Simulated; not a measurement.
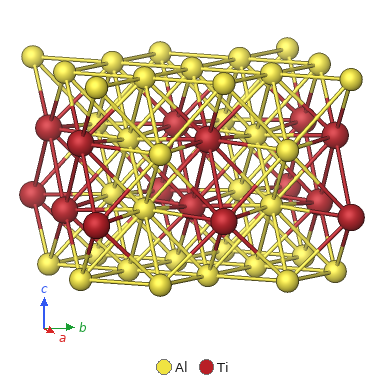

System: H on a slab of content TiAl₃. The picture shows the clean slab (repeated in the plane, vacuum cut away).

Starting cell:
```
CELL_PARAMETERS angstrom
3.93330 0.00000 0.00000
0.00000 4.00770 0.00000
0.00000 0.00000 23.07470
ATOMIC_POSITIONS crystal
Al 0.50000 0.00000 0.36837
Al 0.00000 0.50000 0.36837
Ti 0.00000 0.00000 0.45052
Al 0.50000 0.50000 0.45941
Al 0.00000 0.50000 0.54248
Ti 0.50000 0.00000 0.54972
Al 0.00000 0.00000 0.63424
Al 0.50000 0.50000 0.63443
```

Calculation: adsorption at several starting sites on a slab cut from the named crystal, one adsorbate a surface cell, the lower planes held, the adsorption energy counts from the clean slab and the free, spin-polarised adsorbate, negative where bound, plane waves with PAW datasets, Γ-centred k mesh. Level: PBE, no spin polarisation.

```
                   setting             value
           crystal formula             TiAl2
crystal space group number                65
            Miller index h                 0
            Miller index k                 1
            Miller index l                 0
                 top plane                Al
              bottom plane                Al
                    planes                 4
              surface cell            (1, 1)
     slab thickness as cut            6.07 Å
                    vacuum              17 Å
              surface area          15.76 Å²
               wave cutoff            420 eV
                    k mesh             7×7×1
               occupations          Gaussian
            smearing width            0.1 eV
                  boundary  dipole corrected
                 adsorbate                 H
```

Sites are named by a rule of distances and placed in fractions of the cell vectors a and b; the slab's top layers relax too; key: 1 = top site at (0.50, 0.50); 2 = bridge site at (0.25, 0.75); 3 = hollow over site at (0.50, 0.00).

What does the calculation give for the adsorption energy of each starting site?

The adsorbate slid sideways from no. 2 (by 0.6 Å). Among these starts the lowest is no. 2, at −2.330 eV; the next, no. 1, is 0.057 eV higher. In rising order: no. 2 (−2.330), no. 1 (−2.273), no. 3 (−1.765), in eV. The height over highest slab atom, in Å, is 1.613 for no. 1, 1.142 for no. 2 and −0.128 for no. 3. The lateral move, in Å, is 0.00 for no. 1, 0.62 for no. 2 and 0.00 for no. 3.

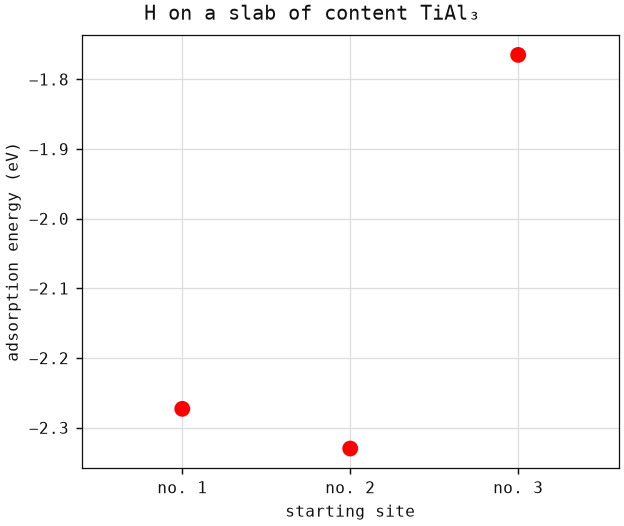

Timing: 4 timed runs behind this (PBE relaxation; inputs of 8 to 9 atoms) took 13 s to 1.7 min of wall time each, on 1 to 2 threads of Intel Xeon 6975P-C (Granite Rapids), where recorded. Some hosts were shared, so the times are rough. The program was a development build.
